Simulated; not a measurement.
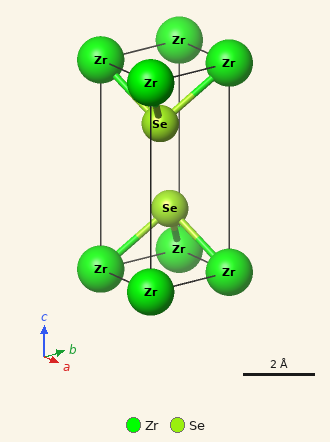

**Figure 1.** The structure (ball-and-stick view of the cell of the calculation, seen slightly off an axis). An atom can appear more than once, as a periodic image. Near neighbours in the periodic cell (some may lie outside the picture): Zr has 6 Se at 2.67 Å; Se has 3 Zr at 2.67 Å.

# ZrSe2: phonon calculation (part 1 of 2)

ZrSe2 (P-3m1, 3 atoms in the cell), computed with DFT, PBEsol, all-electron LAPW, scalar-relativistic; harmonic phonons by finite displacements, no spin polarisation.

The structure derives from an entry of the Crystallography Open Database. It belongs to a series of runs on one base structure; here: volume scaled by 0.980.

### Input
```yaml
crystal:
  lattice:
    - [3.70051568931, 0.0, 0.0]
    - [-1.85025784465, 3.20474059404, 0.0]
    - [0.0, 0.0, 6.08611553654]
  atoms:
    - { symbol: Zr, position: [0.0, 0.0, 0.0] }
    - { symbol: Se, position: [0.333333333333, 0.666666666667, 0.263126442919] }
    - { symbol: Se, position: [0.666666666667, 0.333333333333, 0.736873557081] }
kpoints:
  mp_grid: { grid: [8, 8, 4] }
scf:
  occupations: { method: fermi_dirac, width: 0.1 }
hamiltonian:
  xc: pbesol
  pseudopotentials: { kind: all_electron, lapw: { basis_error: 0.0005 } }
phonons:
  qmesh: [2, 2, 2]
  qpath:
    path:
      - [0.0, 0.0, 0.0]
      - [0.5, 0.0, 0.0]
      - [0.3333333333, 0.3333333333, 0.0]
      - [0.0, 0.0, 0.0]
      - [0.0, 0.0, 0.5]
      - [0.5, 0.0, 0.5]
      - [0.3333333333, 0.3333333333, 0.5]
      - [0.0, 0.0, 0.5]
      - [0.5, 0.0, 0.5]
    npoints: 6
  temperatures: { t_min: 0, t_max: 1000, t_step: 100 }
```

Run as:
```bash
dft run input.yaml --threads 2 --pin off --max-ram 6144MiB --backend cpu --events-out ev --progress --plain --runs-dir out
```

### Log
```
LAPW: plane waves up to 8.518 Å⁻¹, error target 5.0e-4 eV per atom; small_component_spin mean_spin; Se in spheres of 1.299 Å, 24 of its electrons in bands, Dirac shells []; Zr in spheres of 1.291 Å, 30 of its electrons in bands, Dirac shells [] (how accurate: hamiltonian.pseudopotentials.lapw.basis_error, Limitations)
Engine: dft, x86_64-unknown-linux-gnu
Pseudopotentials: kind: all_electron
Pseudopotential: Zr, LAPW, valence charge 30, lapw/all_electron/scalar/gaussian/Zr, Koelling and Harmon's equation, gaussian nucleus
Pseudopotential: Se, LAPW, valence charge 24, lapw/all_electron/scalar/gaussian/Se, Koelling and Harmon's equation, gaussian nucleus
Functional definition: PBEsol
  exchange = pbesol_x
  correlation = pbesol_c
Crystal: 6 atoms, lattice volume = 144.353 Å³
Basis set: ecut = 276.4331238661565 eV, 1479 PW (Γ), FFT grids on a1, a1+a2, a3, exchange–correlation at level 2
Bands: 94, of which v1, the nominal top of the filled ones, is band 78 counted from 1 (77 counted from 0)
Symmetry: 8 space group operations
k-points: 46 of 128
Non-local potential: Zr, projectors of the file, none
Non-local potential: Se, projectors of the file, none
Initial density: superposition of atomic densities (chi_scale 0.1, normalization cell, long waves kept (reshape's long-wave potential 0.17 eV rms))
Initial wavefunctions: plane waves of lowest kinetic energy (no species holds an atomic orbital)
Functional: x = pbesol(κ = 0.804, μ = 0.12345679012345678), c = pbesol(β = 0.046)
iter 1 solved again at ethr=1.45e-3 eV; its pass at ethr=1.00e-1 eV (dr2=2.26e0 eV) is discarded
SCF iter   1: F=—  HF=-460075.948903 eV  |F-HF|=—  |Δ(HF+E_count)|=         —  Δρ=3.23e-2  dr2=2.26e0  ethr=1.45e-3  ⟨swp⟩=2.0  Hψ=27019  notcnv=0
preconditioner: auto → Resta (q_TF=auto, 2.764 Å⁻¹)  ε∞=4.0  [insulator: Δε(μ)=0.434 eV  Ē_g=10.067 eV  σ=0.100 eV  W_gap=0.79  n_scr=46 (ndim 8)  ℏωp=17.5 eV  f_vac=0.105  D(μ)=0.21/eV (n_scr^D=0)  ε∞_Penn≈4.0]
SCF iter   2: F=—  HF=-460075.294918 eV  |F-HF|=—  |Δ(HF+E_count)|=   6.54e-1  Δρ=1.49e-2  dr2=6.72e-1  ethr=1.45e-3  ⟨swp⟩=2.0  Hψ=13572  notcnv=0
preconditioner: auto → LDOS  [metal: Δε(μ)=0.202 eV  Ē_g=9.781 eV  σ=0.100 eV  W_gap=0.38  n_scr=46 (ndim 8)  ℏωp=17.5 eV  f_vac=0.114  D(μ)=0.89/eV (n_scr^D=4)  β→1.0]
SCF iter   3: F=—  HF=-460075.337122 eV  |F-HF|=—  |Δ(HF+E_count)|=   4.22e-2  Δρ=1.08e-2  dr2=8.98e-1  ethr=4.31e-4  ⟨swp⟩=3.0  Hψ=13866  notcnv=0
iter 4 solved again at ethr=2.48e-5 eV; its pass at ethr=4.31e-4 eV (dr2=3.86e-2 eV) is discarded
SCF iter   4: F=—  HF=-460075.170276 eV  |F-HF|=—  |Δ(HF+E_count)|=   1.67e-1  Δρ=2.49e-3  dr2=3.86e-2  ethr=2.48e-5  ⟨swp⟩=2.0  Hψ=21691  notcnv=0
SCF iter   5: F=—  HF=-460075.164327 eV  |F-HF|=—  |Δ(HF+E_count)|=         —  Δρ=3.75e-4  dr2=3.58e-4  ethr=2.48e-5  ⟨swp⟩=2.0  Hψ=12902  notcnv=0
the basis was enlarged: its passes take 478.5 KiB over the memory plan, 2 of 2 planned eigensolver slots
SCF iter   6: F=—  HF=-460075.164307 eV  |F-HF|=—  |Δ(HF+E_count)|=   2.03e-5  Δρ=7.74e-5  dr2=8.03e-6  ethr=2.29e-7  ⟨swp⟩=2.3  Hψ=12908  notcnv=0
SCF iter   7: F=—  HF=-460075.164311 eV  |F-HF|=—  |Δ(HF+E_count)|=   4.11e-6  Δρ=1.24e-5  dr2=1.33e-7  ethr=5.15e-9  ⟨swp⟩=2.7  Hψ=12935  notcnv=0
SCF iter   8: F=—  HF=-460075.164311 eV  |F-HF|=—  |Δ(HF+E_count)|=   2.04e-9  Δρ=3.37e-6  dr2=1.33e-8  ethr=8.51e-11  ⟨swp⟩=3.0  Hψ=13390  notcnv=0
SCF iter   9: F=—  HF=-460075.164311 eV  |F-HF|=—  |Δ(HF+E_count)|=   8.61e-9  Δρ=1.02e-6  dr2=1.59e-9  ethr=2.44e-11 (applied; sched 8.55e-12)  ⟨swp⟩=2.7  Hψ=12932  notcnv=0
SCF iter  10: F=-460075.164311 eV  HF=-460075.164311 eV  |F-HF|=2.91e-10  |Δ(HF+E_count)|=  6.40e-10  Δρ=1.43e-7  dr2=2.30e-11  ethr=2.42e-11 (applied; sched 1.02e-12)  ⟨swp⟩=2.0  Hψ=12886  notcnv=0
SCF 1 converged in 10 iterations: F = -460075.164311 eV  dr2 = 2.30e-11
phonons: the bands overlap, so this run is a metal and interpolates without the dipole-dipole term. If the crystal is really an insulator or semiconductor, its LO-TO splitting is missing
Symmetry: 2 space group operations
k-points: 46 of 128 (time reversal used)
Initial density: handed on by an earlier stage of this run
Initial wavefunctions: plane waves of lowest kinetic energy (no species holds an atomic orbital; no wavefunctions were taken with the density)
iter 1 solved again at ethr=1.88e-7 eV; its pass at ethr=1.00e-1 eV (dr2=2.93e-4 eV) is discarded
SCF iter   1: F=—  HF=-460075.163882 eV  |F-HF|=—  |Δ(HF+E_count)|=         —  Δρ=3.17e-4  dr2=2.60e-4  ethr=1.88e-7  ⟨swp⟩=5.0  Hψ=34215  notcnv=0
preconditioner: auto → LDOS  [metal: Δε(μ)=0.022 eV  Ē_g=9.752 eV  σ=0.100 eV  W_gap=0.06  n_scr=46 (ndim 8)  ℏωp=17.5 eV  f_vac=0.138  D(μ)=0.92/eV (n_scr^D=4)  β→1.0]
SCF iter   2: F=—  HF=-460075.163896 eV  |F-HF|=—  |Δ(HF+E_count)|=   1.33e-5  Δρ=2.42e-4  dr2=2.55e-4  ethr=1.67e-7  ⟨swp⟩=3.0  Hψ=13489  notcnv=0
iter 3 solved again at ethr=3.02e-9 eV; its pass at ethr=1.63e-7 eV (dr2=4.71e-6 eV) is discarded
SCF iter   3: F=—  HF=-460075.163800 eV  |F-HF|=—  |Δ(HF+E_count)|=   9.60e-5  Δρ=3.46e-5  dr2=4.71e-6  ethr=3.02e-9  ⟨swp⟩=2.0  Hψ=22083  notcnv=0
SCF iter   4: F=—  HF=-460075.163798 eV  |F-HF|=—  |Δ(HF+E_count)|=   1.58e-6  Δρ=8.93e-6  dr2=1.88e-7  ethr=3.02e-9  ⟨swp⟩=3.0  Hψ=13144  notcnv=0
SCF iter   5: F=—  HF=-460075.163798 eV  |F-HF|=—  |Δ(HF+E_count)|=   1.94e-8  Δρ=2.65e-6  dr2=1.92e-8  ethr=1.21e-10  ⟨swp⟩=2.8  Hψ=12971  notcnv=0
SCF iter   6: F=—  HF=-460075.163798 eV  |F-HF|=—  |Δ(HF+E_count)|=  1.75e-10  Δρ=1.08e-6  dr2=5.48e-9  ethr=2.42e-11 (applied; sched 1.23e-11)  ⟨swp⟩=2.0  Hψ=12886  notcnv=0
SCF iter   7: F=-460075.163798 eV  HF=-460075.163798 eV  |F-HF|=1.75e-10  |Δ(HF+E_count)|=  1.75e-10  Δρ=2.82e-7  dr2=1.21e-10  ethr=2.42e-11 (applied; sched 3.51e-12)  ⟨swp⟩=2.0  Hψ=12886  notcnv=0
SCF 2 converged in 7 iterations: F = -460075.163798 eV  dr2 = 1.21e-10
[... from here on the iterations of each SCF are left out, up to the last one ...]
Symmetry: 1 space group operations
k-points: 68 of 128 (time reversal used)
preconditioner: auto → LDOS  [metal: Δε(μ)=0.021 eV  Ē_g=9.752 eV  σ=0.100 eV  W_gap=0.05  n_scr=46 (ndim 8)  ℏωp=17.5 eV  f_vac=0.138  D(μ)=0.92/eV (n_scr^D=4)  β→1.0]
SCF 3 converged in 7 iterations: F = -460075.163987 eV  dr2 = 7.23e-11
preconditioner: auto → LDOS  [metal: Δε(μ)=0.018 eV  Ē_g=9.752 eV  σ=0.100 eV  W_gap=0.05  n_scr=46 (ndim 8)  ℏωp=17.5 eV  f_vac=0.138  D(μ)=0.92/eV (n_scr^D=4)  β→1.0]
SCF 4 converged in 7 iterations: F = -460075.164017 eV  dr2 = 4.47e-11
preconditioner: auto → LDOS  [metal: Δε(μ)=0.018 eV  Ē_g=9.752 eV  σ=0.100 eV  W_gap=0.04  n_scr=46 (ndim 8)  ℏωp=17.5 eV  f_vac=0.138  D(μ)=0.92/eV (n_scr^D=4)  β→1.0]
SCF 5 converged in 7 iterations: F = -460075.164014 eV  dr2 = 3.62e-11
preconditioner: auto → LDOS  [metal: Δε(μ)=0.023 eV  Ē_g=9.748 eV  σ=0.100 eV  W_gap=0.06  n_scr=46 (ndim 8)  ℏωp=17.5 eV  f_vac=0.137  D(μ)=0.93/eV (n_scr^D=4)  β→1.0]
SCF 6 converged in 7 iterations: F = -460075.164013 eV  dr2 = 1.59e-10
preconditioner: auto → LDOS  [metal: Δε(μ)=0.002 eV  Ē_g=9.757 eV  σ=0.100 eV  W_gap=0.01  n_scr=46 (ndim 8)  ℏωp=17.5 eV  f_vac=0.139  D(μ)=0.91/eV (n_scr^D=4)  β→1.0]
SCF 7 converged in 7 iterations: F = -460075.163983 eV  dr2 = 1.69e-10
Basis set: ecut = 276.4331238661565 eV, 1493 PW (Γ), FFT grids on a1, a2, a1+2a2+a3, exchange–correlation at level 2
k-points: 42 of 128
[... 65 lines left out ...]
SCF 13 converged in 7 iterations: F = -460075.164016 eV  dr2 = 1.00e-10
preconditioner: auto → LDOS  [metal: Δε(μ)=0.015 eV  Ē_g=9.758 eV  σ=0.100 eV  W_gap=0.04  n_scr=50 (ndim 8)  ℏωp=17.5 eV  f_vac=0.138  D(μ)=0.91/eV (n_scr^D=2)  β→1.0]
SCF 14 converged in 7 iterations: F = -460075.163986 eV  dr2 = 1.09e-10
Basis set: ecut = 276.4331238661565 eV, 1473 PW (Γ), exchange–correlation at level 2
Symmetry: 24 space group operations
k-points: 20 of 128
preconditioner: auto → Resta (q_TF=auto, 2.764 Å⁻¹)  ε∞=4.0  [insulator: Δε(μ)=0.434 eV  Ē_g=10.067 eV  σ=0.100 eV  W_gap=0.79  n_scr=52 (ndim 8)  ℏωp=17.5 eV  f_vac=0.106  D(μ)=0.21/eV (n_scr^D=0)  ε∞_Penn≈4.0]
preconditioner: auto → LDOS  [metal: Δε(μ)=0.202 eV  Ē_g=9.781 eV  σ=0.100 eV  W_gap=0.38  n_scr=52 (ndim 8)  ℏωp=17.5 eV  f_vac=0.111  D(μ)=0.89/eV (n_scr^D=4)  β→1.0]
the basis was enlarged: its passes take 478.5 KiB over the memory plan, 2 of 2 planned eigensolver slots
SCF 15 converged in 10 iterations: F = -460075.164311 eV  dr2 = 2.25e-11
preconditioner: auto → LDOS  [metal: Δε(μ)=0.022 eV  Ē_g=9.753 eV  σ=0.100 eV  W_gap=0.06  n_scr=52 (ndim 8)  ℏωp=17.5 eV  f_vac=0.142  D(μ)=0.92/eV (n_scr^D=4)  β→1.0]
SCF 16 converged in 7 iterations: F = -460075.163972 eV  dr2 = 2.03e-10
preconditioner: auto → LDOS  [metal: Δε(μ)=0.023 eV  Ē_g=9.750 eV  σ=0.100 eV  W_gap=0.06  n_scr=52 (ndim 8)  ℏωp=17.5 eV  f_vac=0.141  D(μ)=0.93/eV (n_scr^D=4)  β→1.0]
SCF 17 converged in 7 iterations: F = -460075.164054 eV  dr2 = 6.47e-10
iter 1 solved again at ethr=6.77e-7 eV; its pass at ethr=1.00e-1 eV (dr2=1.06e-3 eV) is discarded
SCF iter   1: F=—  HF=-460075.164190 eV  |F-HF|=—  |Δ(HF+E_count)|=         —  Δρ=3.32e-4  dr2=1.03e-3  ethr=6.77e-7  ⟨swp⟩=4.7  Hψ=29844  notcnv=0
preconditioner: auto → LDOS  [metal: Δε(μ)=0.017 eV  Ē_g=9.757 eV  σ=0.100 eV  W_gap=0.04  n_scr=52 (ndim 8)  ℏωp=17.5 eV  f_vac=0.142  D(μ)=0.92/eV (n_scr^D=4)  β→1.0]
SCF iter   2: F=—  HF=-460075.164186 eV  |F-HF|=—  |Δ(HF+E_count)|=   3.76e-6  Δρ=3.15e-4  dr2=1.03e-3  ethr=6.63e-7  ⟨swp⟩=3.0  Hψ=11905  notcnv=0
iter 3 solved again at ethr=2.16e-8 eV; its pass at ethr=6.60e-7 eV (dr2=3.37e-5 eV) is discarded
SCF iter   3: F=—  HF=-460075.164032 eV  |F-HF|=—  |Δ(HF+E_count)|=   1.54e-4  Δρ=5.98e-5  dr2=3.37e-5  ethr=2.16e-8  ⟨swp⟩=2.0  Hψ=19830  notcnv=0
SCF iter   4: F=—  HF=-460075.164027 eV  |F-HF|=—  |Δ(HF+E_count)|=   5.40e-6  Δρ=1.27e-5  dr2=6.65e-7  ethr=2.16e-8  ⟨swp⟩=2.0  Hψ=11763  notcnv=0
SCF iter   5: F=—  HF=-460075.164026 eV  |F-HF|=—  |Δ(HF+E_count)|=   9.76e-8  Δρ=4.67e-6  dr2=9.33e-8  ethr=4.26e-10  ⟨swp⟩=2.1  Hψ=11766  notcnv=0
SCF iter   6: F=—  HF=-460075.164026 eV  |F-HF|=—  |Δ(HF+E_count)|=   9.49e-9  Δρ=1.75e-6  dr2=5.97e-9  ethr=5.98e-11  ⟨swp⟩=2.0  Hψ=11763  notcnv=0
SCF iter   7: F=-460075.164026 eV  HF=-460075.164026 eV  |F-HF|=5.82e-11  |Δ(HF+E_count)|=   1.05e-9  Δρ=5.80e-7  dr2=5.95e-10  ethr=2.42e-11 (applied; sched 3.83e-12)  ⟨swp⟩=2.0  Hψ=11763  notcnv=0
SCF 18 converged in 7 iterations: F = -460075.164026 eV  dr2 = 5.95e-10
SCF converged after 10 iterations
Free energy (F): -460075.164311 eV
Harris-Foulkes:  -460075.164311 eV  (|F-HF|=2.91e-10)
Internal energy: -460075.132929 eV  (E = F + TS)
E sigma→0 (E₀):  -460075.148620 eV
Entropy (-TS):   -0.031382 eV (-5.230 meV/atom)
Fermi energy:    10.673819 eV
```

The PBEsol phonon run behind this took 20 min of wall time on 2 threads of Intel Xeon 6975P-C (Granite Rapids), with a peak memory of 1.7 GiB. The host was shared with other jobs. The program was a development build.
